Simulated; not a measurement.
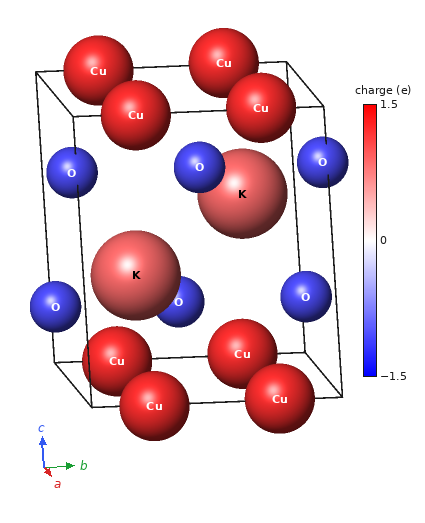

View slightly off an axis, drawn as a spheres-only model. The outline marks the cell (the run's own, in a reduced setting). The atoms of this KCuO₂ cell are coloured by their Bader charge.

Computed with an electronic-structure code, DFT, PAW plane waves, r2SCAN. Settings: a basis cut at 500 eV, k-points about 0.31 Å⁻¹ apart, Fermi-Dirac smearing of 0.1 eV, no spin polarisation.

### Interpret the colouring.

Most positive: Cu; most negative: O. Charges: about K +0.9 e; Cu +1.2 e; O -1.0 e.

Starting structure: a structure as deposited in the Crystallography Open Database. The atoms were relaxed in a fixed cell with DFT, PAW plane waves, r2SCAN.

The run behind this (8 atoms in its input) needed 1.7 min on 2 threads (processor not recorded). The program was a development build.
